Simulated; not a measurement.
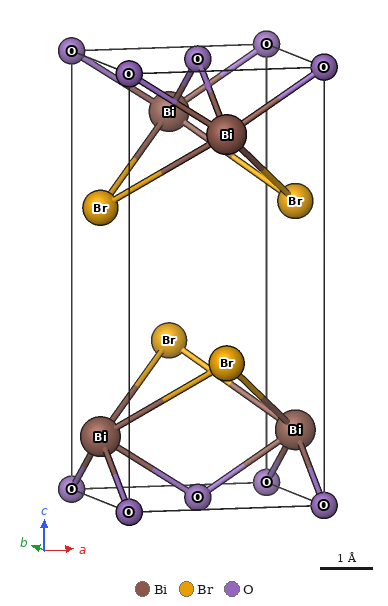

Shown here is a ball-and-stick view of the crystal, taken slightly off an axis. The parallelepiped is the conventional unit cell.

Q: Which compound is drawn?

A: BiBrO. The cell holds 2 Bi, 2 Br, 2 O, counting shared atoms by their share.

Q: Name the space group.

A: P4/nmm (No. 129), with Bi on 2c, Br on 2c and O on 2a.

Q: Does the bonding give isolated units, chains, sheets or a framework?

A: The bonds build BiBrO layers parallel to (001).

Origin of the cell: a structure as deposited in the Crystallography Open Database. Earlier steps of the study may have refined or changed the cell and positions. It was run through an electronic-structure code as a DFT input.
